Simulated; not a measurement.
System: MnSe.

Input

```
crystal:
  lattice:
    - [0.0, 2.6055838622, 2.6055838622]
    - [2.6055838622, 0.0, 2.6055838622]
    - [2.6055838622, 2.6055838622, 0.0]
  atoms:
    - { symbol: Mn, position: [0.0, 0.0, 0.0], spin: 3.57 }
    - { symbol: Se, position: [0.75, 0.75, 0.75] }
basis:
  ecutwfc: 420
kpoints:
  mp_grid: { grid: [14, 14, 14] }
hamiltonian:
  xc: pbesol
scf:
  occupations: { method: gaussian, width: 0.1 }
output:
  forces: true
  stress: true
  eigenvalues: true
  populations: true
  write_density: true
  write_potential: true
  elf: true
  volumetric_format: npy
magnetization:
  spin_polarized: true
relax:
  adjacent_minimum: "off"
  f_tol: 0.008
  max_steps: 50
  cell: { stress_tol: 0.08, p_target: 25.0 }
```

Launched as:

```sh
dft run input.yaml --threads 1 --pin off --max-ram 2560MiB --backend cpu --events-out ev --progress --plain --runs-dir out
```

Below, planes, directions and counts refer to the conventional cell (a = 4.97 Å, b = 4.97 Å, c = 4.97 Å, α = 90.00°, β = 90.00°, γ = 90.00°).

The fields are those of the run's last geometry, not of the input's.

Space group F-43m; computed pressure about 25 GPa in this cell; the program warned that a starting moment wasn't kept; spin-polarised, but the moments vanished.

All numbers below come from DFT PBEsol, scalar-relativistic, plane waves, PAW.

### What can the converged valence pseudo-density and electron localisation function tell about the bonding?

Mn–Se (2.15 Å): ρ is about 0.81 e/Å³ halfway; the ELF is about 0.50 at the midpoint.

### Does the calculation make it a metal, or give it a gap?

It has no gap at the Fermi level in this calculation; for some compounds with open d or f shells that is a failure of the functional, or of the magnetic order tried, and not a property.

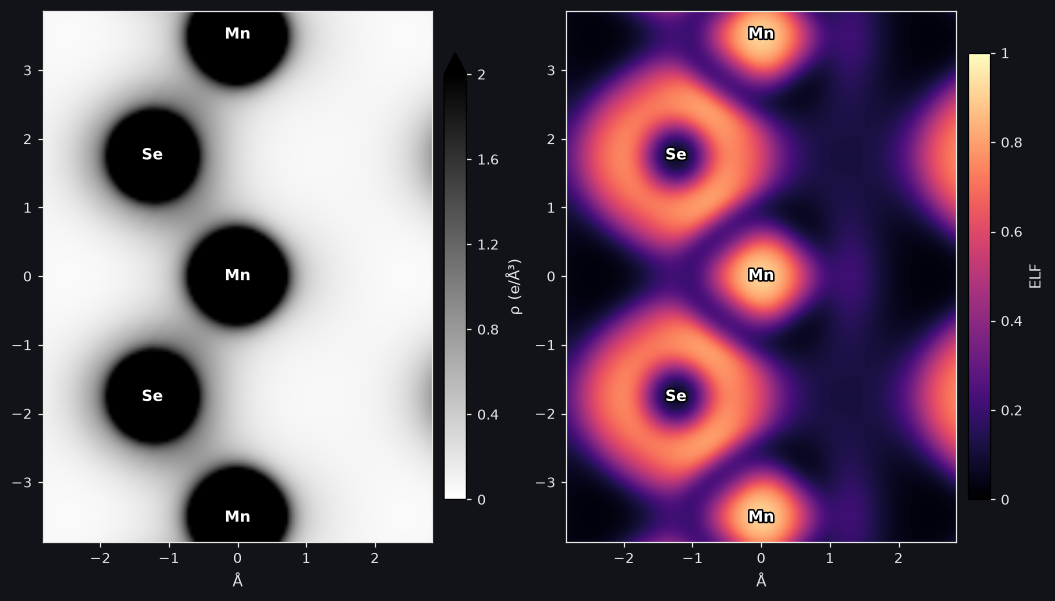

Computed valence pseudo-density and electron localisation function on the (110) plane of the conventional cell, in this order. 

Core electrons are frozen (PAW), and the valence fields are smoothed inside the atomic spheres.

Timing: the run behind this (2 atoms in its input) took 3.3 min of wall time on one thread of Arm Neoverse V1, with a peak memory of 0.47 GiB. The host was shared with other jobs. The program was a development build.
